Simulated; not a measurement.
# Zr$_{8}$RuS$_{16}$: geometry relaxation (part 1 of 4)

Zr$_{8}$RuS$_{16}$ (slab, 25 atoms in the cell), computed with DFT PBE+D3(BJ), scalar-relativistic, plane waves, PAW, spin-polarised.

The structure derives from an entry of the Crystallography Open Database. The input holds or restrains some coordinates. It belongs to a series of runs on one base structure; here: Ru put at a hollow S-S-S site. Figures and captions count atoms from 1; the log counts them from 0 in places.

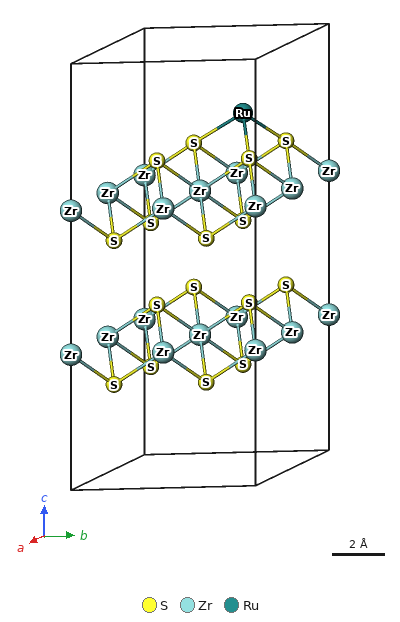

Figure 1. The starting structure (ball-and-stick view of the cell of the calculation, with the vacuum cut short, seen slightly off an axis). An atom can appear more than once, as a periodic image.

**Summary**

- outcome: converged under the restraints of the input
- electrons treated: 208
- free energy: −53825.5393 eV
- vacuum level above the Fermi level, top face: 4.75 eV
- vacuum level above the Fermi level, bottom face: 5.81 eV
- Fermi energy: 0.626 eV
- gap on the k-point mesh: 0.02 eV
- net moment of the cell: 1.92 μB
- integrated absolute moment: 2.09 μB
- final volume: 1265.34 Å³
- work function (upper face): 4.75 eV
- largest force (length of the vector) at the end, held atoms and coordinates included: 0.038 eV/Å
- hardware: 4 threads of Intel Xeon @ 2.50GHz (Skylake/Cascade Lake), 32 GiB of memory available, shared host
- wall time: 9.8 min (CPU time 38 min)
- peak memory: 4.3 GiB

**Notes**

Warnings of the run: the exchange-correlation potential is rough where the density is thin.

**Input**
```yaml
crystal:
  lattice:
    - [7.2700393847, 0.0, 0.0]
    - [-3.6350196924, 6.2960387937, 0.0]
    - [0.0, 0.0, 27.6441542176]
  atoms:
    - { symbol: S, position: [0.3333333333, 0.1666666667, 0.3074791123] }
    - { symbol: S, position: [0.3333333333, 0.6666666667, 0.3074791123] }
    - { symbol: S, position: [0.8333333333, 0.1666666667, 0.3074791123] }
    - { symbol: S, position: [0.8333333333, 0.6666666667, 0.3074791123] }
    - { symbol: Zr, position: [0.0, 0.0, 0.3603186521] }
    - { symbol: Zr, position: [0.0, 0.5, 0.3603186521] }
    - { symbol: Zr, position: [0.5, 0.0, 0.3603186521] }
    - { symbol: Zr, position: [0.5, 0.5, 0.3603186521] }
    - { symbol: S, position: [0.1666666667, 0.3333333333, 0.4131581918] }
    - { symbol: S, position: [0.1666666667, 0.8333333333, 0.4131581918] }
    - { symbol: S, position: [0.6666666667, 0.3333333333, 0.4131581918] }
    - { symbol: S, position: [0.6666666667, 0.8333333333, 0.4131581918] }
    - { symbol: S, position: [0.3333333333, 0.1666666667, 0.5157880688] }
    - { symbol: S, position: [0.3333333333, 0.6666666667, 0.5157880688] }
    - { symbol: S, position: [0.8333333333, 0.1666666667, 0.5157880688] }
    - { symbol: S, position: [0.8333333333, 0.6666666667, 0.5157880688] }
    - { symbol: Zr, position: [0.0, 0.0, 0.5686836851] }
    - { symbol: Zr, position: [0.0, 0.5, 0.5686836851] }
    - { symbol: Zr, position: [0.5, 0.0, 0.5686836851] }
    - { symbol: Zr, position: [0.5, 0.5, 0.5686836851] }
    - { symbol: S, position: [0.1666666667, 0.3333333333, 0.6217529516] }
    - { symbol: S, position: [0.1666666667, 0.8333333333, 0.6217529516] }
    - { symbol: S, position: [0.6666666667, 0.3333333333, 0.6217529516] }
    - { symbol: S, position: [0.6666666667, 0.8333333333, 0.6217529516] }
    - { symbol: Ru, position: [0.3333333333, 0.6666666667, 0.6716730898], spin: 4.0 }
basis:
  ecutwfc: 420
kpoints:
  mp_grid: { grid: [6, 6, 1] }
hamiltonian:
  xc: pbe
  dispersion: d3bj
scf:
  occupations: { method: gaussian, width: 0.05 }
output:
  forces: true
  eigenvalues: true
  populations: true
  write_density: true
  write_potential: true
  elf: true
  volumetric_format: npy
magnetization:
  spin_polarized: true
relax:
  adjacent_minimum: "off"
  f_tol: 0.03
  max_steps: 70
  constraints: [{ sites: [0, 1, 2, 3, 4, 5, 6, 7, 8, 9, 10, 11] }]
efield:
  axis: 3
  dipole_correction: true
  ramp_width: 0.04
```

Launch command:
```bash
dft run input.yaml --threads 4 --pin off --max-ram 10240MiB --backend cpu --events-out ev --progress --plain --runs-dir out
```

**Output**
```
Engine: dft, x86_64-unknown-linux-gnu
Pseudopotentials: kind: paw
Pseudopotential: S, paw, valence charge 6, recommended cutoff 420 eV (normal), S.paw
Pseudopotential: Zr, paw, valence charge 12, recommended cutoff 420 eV (normal), Zr.paw
Pseudopotential: Ru, paw, valence charge 16, recommended cutoff 420 eV (normal), Ru.paw
Functional definition: PBE
  parameter kappa = 0.804
  parameter beta = 0.06672455060314922
  exchange = pbe_x(kappa = kappa, mu = beta*pi^2/3)
  correlation = pbe_c(beta = beta)
Crystal: 25 atoms, lattice volume = 1265.341 Å³
Basis set: ecut = 420 eV, 24645 PW (Γ), exchange–correlation on 100×100×384 points (8 copies of the dense FFT grid, shifted against one another)
Bands: 131, of which v1, the nominal top of the filled ones, is band 104 counted from 1 (103 counted from 0)
Symmetry: 6 space group operations
k-points: 7 of 36 (time reversal used)
Non-local potential: S, projectors of the file, l = 0: 2, l = 1: 2, l = 2: 2
Non-local potential: Zr, projectors of the file, l = 0: 3, l = 1: 2, l = 2: 2, l = 3: 2
Non-local potential: Ru, projectors of the file, l = 0: 3, l = 1: 2, l = 2: 2, l = 3: 1
PAW form: soft (Blöchl's): semilocal exchange-correlation on the pseudo side does not see the compensation charge
PAW one-centre angular grid: S, 110 points (default); XC on 64 Gauss nodes
PAW one-centre angular grid: Zr, 590 points (default); XC on 64 Gauss nodes
PAW one-centre angular grid: Ru, 590 points (default); XC on 64 Gauss nodes
Starting moments: Σ|m| = 4 μB on 1 of 25 sites
Initial wavefunctions: pseudopotential atomic-orbital guess
Functional: x = pbe(κ = 0.804, μ = 0.2195149727645171), c = pbe(β = 0.06672455060314922)
SCF iter   1: F=—  HF=-53830.472557 eV  |F-HF|=—  |Δ(HF+E_count)|=         —  Δρ=1.77e-2 (↑1.77e-2 ↓1.73e-2)  dr2=3.34e1  dr2_m=1.43e-1  M=2.516 μB ∫|m|=3.683 μB  β_m=0.81  ethr=3.10e-3  p=0.000 e·Å  D=3.33e-9 V/Å  ΔV_dip=-0.00 eV  dr2_dipole=3.30e0  V_vac-E_F(+/−)=6.14/6.14 eV  ⟨swp⟩=8.6  Hψ=8377  notcnv=0  defer=14
Mixer restart at iter 1: flushing history
efield: sawtooth ramp at fractional position 0.9696 (placed from the atoms, in the widest stretch of the axis that holds none; the zero of the levels goes with the place), width 0.0400; the density the first Hamiltonian is built on has a dipole p = 0.000 e·Å; the dipole correction subtracts the counter field D = 3.33e-9 V/Å, which shifts the + side's vacuum level by -0.00 eV against the − side's; the planar-averaged density in the ramp window peaks in size at 5.9e-8 e/Å³
preconditioner: auto → LDOS  [metal: Δε(μ)=0.020 eV  Ē_g=7.915 eV  σ=0.050 eV  W_gap=0.22  n_scr=178 (ndim 8)  ℏωp=12.2 eV  f_vac=0.539  D(μ)=5.86/eV (n_scr^D=8)]
spin=Collinear: LDOS preconditioning applied to the charge; magnetization (m = ρ↑ − ρ↓) channel mixes plain (no charge-response kernel on spin).
SCF iter   2: F=—  HF=-53824.853165 eV  |F-HF|=—  |Δ(HF+E_count)|=    5.62e0  Δρ=9.53e-3 (↑9.53e-3 ↓9.06e-3)  dr2=7.87e0  dr2_m=3.94e-2  M=2.232 μB ∫|m|=3.534 μB  β_m=0.42  ethr=3.10e-3  p=0.140 e·Å  D=2.00e-2 V/Å  ΔV_dip=-0.55 eV  dr2_dipole=7.17e-1  V_vac-E_F(+/−)=5.16/5.72 eV  ⟨swp⟩=2.8  Hψ=3157  notcnv=0  defer=257
density mixer auto → msr1: a metal under ldos (density of states about μ 0.57 of a free-electron gas's, 178 screened modes)
SCF iter   3: F=—  HF=-53823.617575 eV  |F-HF|=—  |Δ(HF+E_count)|=    1.24e0  Δρ=3.76e-3 (↑3.76e-3 ↓3.75e-3)  dr2=3.73e-1  dr2_m=3.37e-2  M=2.018 μB ∫|m|=3.283 μB  β_m=0.62  ethr=3.10e-3  p=0.324 e·Å  D=4.63e-2 V/Å  ΔV_dip=-1.28 eV  dr2_dipole=1.08e-2  V_vac-E_F(+/−)=4.16/5.44 eV  ⟨swp⟩=2.8  Hψ=2982  notcnv=0  defer=261
SCF iter   4: F=—  HF=-53823.756135 eV  |F-HF|=—  |Δ(HF+E_count)|=   1.39e-1  Δρ=1.44e-3 (↑1.09e-3 ↓1.44e-3)  dr2=4.05e-2  dr2_m=1.35e-2  M=2.001 μB ∫|m|=3.020 μB  β_m=0.65  ethr=1.79e-4  p=0.397 e·Å  D=5.67e-2 V/Å  ΔV_dip=-1.57 eV  dr2_dipole=5.94e-5  V_vac-E_F(+/−)=3.94/5.51 eV  ⟨swp⟩=2.6  Hψ=3033  notcnv=0  defer=268
SCF iter   5: F=—  HF=-53823.803913 eV  |F-HF|=—  |Δ(HF+E_count)|=         —  Δρ=1.58e-3 (↑1.17e-3 ↓1.58e-3)  dr2=5.06e-2  dr2_m=2.05e-2  M=2.000 μB ∫|m|=2.741 μB  β_m=0.65  ethr=1.95e-5  p=0.407 e·Å  D=5.82e-2 V/Å  ΔV_dip=-1.61 eV  dr2_dipole=4.10e-3  V_vac-E_F(+/−)=3.93/5.54 eV  ⟨swp⟩=2.0  Hψ=3269  notcnv=0  defer=268
SCF iter   6: F=—  HF=-53823.803186 eV  |F-HF|=—  |Δ(HF+E_count)|=   7.27e-4  Δρ=5.49e-4 (↑5.49e-4 ↓4.93e-4)  dr2=1.10e-2  dr2_m=2.68e-3  M=2.000 μB ∫|m|=2.680 μB  β_m=0.69  ethr=1.95e-5  p=0.397 e·Å  D=5.67e-2 V/Å  ΔV_dip=-1.57 eV  dr2_dipole=9.70e-4  V_vac-E_F(+/−)=4.00/5.56 eV  ⟨swp⟩=2.0  Hψ=2612  notcnv=0  defer=268
SCF iter   7: F=—  HF=-53823.806602 eV  |F-HF|=—  |Δ(HF+E_count)|=   3.42e-3  Δρ=4.21e-4 (↑3.80e-4 ↓4.21e-4)  dr2=4.08e-2  dr2_m=8.59e-4  M=2.000 μB ∫|m|=2.643 μB  β_m=0.53  ethr=5.30e-6  p=0.371 e·Å  D=5.31e-2 V/Å  ΔV_dip=-1.47 eV  dr2_dipole=4.97e-4  V_vac-E_F(+/−)=4.01/5.48 eV  ⟨swp⟩=2.0  Hψ=2756  notcnv=0  defer=268  recentre
SCF iter   8: F=—  HF=-53823.802785 eV  |F-HF|=—  |Δ(HF+E_count)|=   3.82e-3  Δρ=3.08e-4 (↑2.68e-4 ↓3.08e-4)  dr2=5.85e-3  dr2_m=7.85e-4  M=2.000 μB ∫|m|=2.644 μB  β_m=0.47  ethr=5.30e-6  p=0.392 e·Å  D=5.61e-2 V/Å  ΔV_dip=-1.55 eV  dr2_dipole=1.28e-3  V_vac-E_F(+/−)=4.02/5.57 eV  ⟨swp⟩=2.0  Hψ=2579  notcnv=0  defer=268
SCF iter   9: F=—  HF=-53823.802280 eV  |F-HF|=—  |Δ(HF+E_count)|=   5.05e-4  Δρ=1.04e-4 (↑7.96e-5 ↓1.04e-4)  dr2=3.82e-4  dr2_m=8.39e-5  M=2.000 μB ∫|m|=2.621 μB  β_m=0.47  ethr=2.81e-6  p=0.381 e·Å  D=5.45e-2 V/Å  ΔV_dip=-1.51 eV  dr2_dipole=7.30e-5  V_vac-E_F(+/−)=4.03/5.54 eV  ⟨swp⟩=2.0  Hψ=2241  notcnv=0  defer=268
SCF iter  10: F=—  HF=-53823.802283 eV  |F-HF|=—  |Δ(HF+E_count)|=   3.32e-6  Δρ=3.56e-5 (↑2.66e-5 ↓3.56e-5)  dr2=7.18e-5  dr2_m=8.59e-6  M=2.000 μB ∫|m|=2.610 μB  β_m=0.51  ethr=1.83e-7  p=0.379 e·Å  D=5.42e-2 V/Å  ΔV_dip=-1.50 eV  dr2_dipole=3.59e-5  V_vac-E_F(+/−)=4.03/5.53 eV  ⟨swp⟩=2.0  Hψ=2787  notcnv=0  defer=268
SCF iter  11: F=-53823.802262 eV  HF=-53823.802289 eV  |F-HF|=2.69e-5  |Δ(HF+E_count)|=   5.19e-6  Δρ=1.20e-5 (↑1.07e-5 ↓1.20e-5)  dr2=2.16e-5  dr2_m=8.13e-7  M=2.000 μB ∫|m|=2.604 μB  ethr=1.08e-8  p=0.377 e·Å  D=5.39e-2 V/Å  ΔV_dip=-1.49 eV  dr2_dipole=8.51e-6  V_vac-E_F(+/−)=4.03/5.53 eV  ⟨swp⟩=24.3  Hψ=19956  notcnv=0
SCF 1 converged in 11 iterations: F = -53823.802262 eV  dr2 = 2.16e-5
  greatest PAW one-centre occupation: 1.001 electrons in one spin orbital (limit 2), on the Ru atom at site 24 (counted from 0), in its partial waves of l = 0
relax step   1: F+E_penalty+E_count = -53823.80226164 eV  Δ(F+E_penalty+E_count) = +0.000e0 eV  max|allowed force component| = 3.286e0 eV/Å  Δτ_max = 0.0000 Å  (11 SCF iters, dr2 threshold 2.25e-5 eV, accepted)
Initial density: handed on by an earlier stage of this run
Starting moments: Σ|m| = 4 μB on 1 of 25 sites; this step starts from the density that it was given
Initial wavefunctions: those handed on with the density
iter 1 solved again at ethr=1.13e-4 eV; its pass at ethr=3.10e-3 eV (dr2=2.36e-1 eV) is discarded
SCF iter   1: F=—  HF=-53824.129968 eV  |F-HF|=—  |Δ(HF+E_count)|=         —  Δρ=8.53e-3 (↑7.03e-3 ↓8.53e-3)  dr2=2.32e-1  dr2_m=6.02e-1  M=2.000 μB ∫|m|=2.453 μB  β_m=1.00  ethr=1.13e-4  p=0.377 e·Å  D=5.39e-2 V/Å  ΔV_dip=-1.49 eV  dr2_dipole=2.15e-3  V_vac-E_F(+/−)=4.09/5.58 eV  ⟨swp⟩=1.9  Hψ=5685  notcnv=0  defer=258
efield: sawtooth ramp at fractional position 0.9696 (handed on by an earlier solve), width 0.0400; the density the first Hamiltonian is built on has a dipole p = 0.377 e·Å; the dipole correction subtracts the counter field D = 5.39e-2 V/Å, which shifts the + side's vacuum level by -1.49 eV against the − side's; the planar-averaged density in the ramp window peaks in size at 3.6e-7 e/Å³
preconditioner: auto → Resta (q_TF=auto, 2.019 Å⁻¹)  ε∞=3.8  [insulator: Δε(μ)=0.450 eV  Ē_g=7.216 eV  σ=0.050 eV  W_gap=1.00  n_scr=178 (ndim 8)  ℏωp=12.2 eV  f_vac=0.552  D(μ)=0.00/eV (n_scr^D=0)  ε∞_Penn≈3.8  vacuum switching on, ρ_ref=3.8e-3 e/Å³]
spin=Collinear: Resta preconditioning applied to the charge; magnetization (m = ρ↑ − ρ↓) channel mixes plain (no charge-response kernel on spin).
SCF iter   2: F=—  HF=-53824.532850 eV  |F-HF|=—  |Δ(HF+E_count)|=   4.03e-1  Δρ=2.48e-3 (↑1.83e-3 ↓2.48e-3)  dr2=5.23e-2  dr2_m=6.06e-3  M=2.000 μB ∫|m|=2.417 μB  β_m=1.00  ethr=1.12e-4  p=0.390 e·Å  D=5.58e-2 V/Å  ΔV_dip=-1.54 eV  dr2_dipole=1.58e-3  V_vac-E_F(+/−)=4.08/5.62 eV  ⟨swp⟩=2.9  Hψ=3443  notcnv=0  defer=266  κ⁻¹=1.0e0(r=1)
density mixer auto → broyden: gapped, with many states about μ (density of states about μ 0.44 of a free-electron gas's, 178 screened modes)
SCF iter   3: F=—  HF=-53824.541074 eV  |F-HF|=—  |Δ(HF+E_count)|=   8.22e-3  Δρ=1.43e-3 (↑1.39e-3 ↓1.43e-3)  dr2=2.26e-2  dr2_m=3.11e-5  M=2.000 μB ∫|m|=2.405 μB  β_m=1.00  ethr=2.51e-5  p=0.373 e·Å  D=5.34e-2 V/Å  ΔV_dip=-1.47 eV  dr2_dipole=1.43e-5  V_vac-E_F(+/−)=4.13/5.61 eV  ⟨swp⟩=2.0  Hψ=3095  notcnv=0  defer=267  κ⁻¹=2.3e-2(r=2)
SCF iter   4: F=—  HF=-53824.542784 eV  |F-HF|=—  |Δ(HF+E_count)|=   1.71e-3  Δρ=7.48e-4 (↑7.48e-4 ↓7.15e-4)  dr2=6.50e-3  dr2_m=3.85e-5  M=2.000 μB ∫|m|=2.405 μB  β_m=1.00  ethr=1.09e-5  p=0.366 e·Å  D=5.23e-2 V/Å  ΔV_dip=-1.45 eV  dr2_dipole=8.88e-5  V_vac-E_F(+/−)=4.17/5.61 eV  ⟨swp⟩=2.0  Hψ=3237  notcnv=0  defer=266  κ⁻¹=6.5e-3(r=3)
SCF iter   5: F=—  HF=-53824.544310 eV  |F-HF|=—  |Δ(HF+E_count)|=   1.53e-3  Δρ=1.19e-4 (↑1.13e-4 ↓1.19e-4)  dr2=4.78e-4  dr2_m=4.03e-5  M=2.000 μB ∫|m|=2.419 μB  β_m=1.00  ethr=3.13e-6  p=0.353 e·Å  D=5.05e-2 V/Å  ΔV_dip=-1.40 eV  dr2_dipole=1.00e-6  V_vac-E_F(+/−)=4.21/5.61 eV  ⟨swp⟩=2.0  Hψ=3290  notcnv=0  defer=266  κ⁻¹=4.5e-4(r=4)
SCF iter   6: F=—  HF=-53824.544418 eV  |F-HF|=—  |Δ(HF+E_count)|=   1.08e-4  Δρ=5.54e-5 (↑5.54e-5 ↓5.42e-5)  dr2=1.20e-4  dr2_m=9.31e-7  M=2.000 μB ∫|m|=2.430 μB  β_m=1.00  ethr=2.30e-7  p=0.352 e·Å  D=5.03e-2 V/Å  ΔV_dip=-1.39 eV  dr2_dipole=6.37e-6  V_vac-E_F(+/−)=4.22/5.61 eV  ⟨swp⟩=2.0  Hψ=3150  notcnv=0  defer=265  κ⁻¹=9.1e-5(r=5)
SCF iter   7: F=—  HF=-53824.544394 eV  |F-HF|=—  |Δ(HF+E_count)|=   2.34e-5  Δρ=3.55e-5 (↑3.55e-5 ↓3.49e-5)  dr2=3.20e-5  dr2_m=2.95e-6  M=2.000 μB ∫|m|=2.432 μB  β_m=1.00  ethr=5.75e-8  p=0.349 e·Å  D=4.99e-2 V/Å  ΔV_dip=-1.38 eV  dr2_dipole=5.33e-7  V_vac-E_F(+/−)=4.23/5.61 eV  ⟨swp⟩=2.0  Hψ=2562  notcnv=0  defer=265  κ⁻¹=1.1e-5(r=6)
SCF iter   8: F=-53824.544372 eV  HF=-53824.544400 eV  |F-HF|=2.82e-5  |Δ(HF+E_count)|=   5.38e-6  Δρ=2.02e-5 (↑1.06e-5 ↓2.02e-5)  dr2=3.11e-5  dr2_m=7.76e-7  M=2.000 μB ∫|m|=2.427 μB  ethr=1.54e-8  p=0.348 e·Å  D=4.98e-2 V/Å  ΔV_dip=-1.38 eV  dr2_dipole=3.36e-6  V_vac-E_F(+/−)=4.23/5.61 eV  ⟨swp⟩=22.1  Hψ=20207  notcnv=0
SCF 2 converged in 8 iterations: F = -53824.544372 eV  dr2 = 3.11e-5
[... from here on the iterations of each SCF are left out, up to the last one ...]
relax step   2: F+E_penalty+E_count = -53824.54437164 eV  Δ(F+E_penalty+E_count) = -7.421e-1 eV  max|allowed force component| = 3.077e0 eV/Å  Δτ_max = 0.1948 Å  (8 SCF iters, dr2 threshold 1.00e-4 eV, accepted)
[... from here on the SCF iterations and repeated set-up lines of each step are left out, up to the last step ...]
SCF 3 converged in 7 iterations: F = -53825.163055 eV  dr2 = 4.67e-5
relax step   3: F+E_penalty+E_count = -53825.16305456 eV  Δ(F+E_penalty+E_count) = -6.187e-1 eV  max|allowed force component| = 2.242e0 eV/Å  Δτ_max = 0.2000 Å  (7 SCF iters, dr2 threshold 1.00e-4 eV, accepted)
SCF 4 converged in 7 iterations: F = -53825.442842 eV  dr2 = 1.89e-5
```
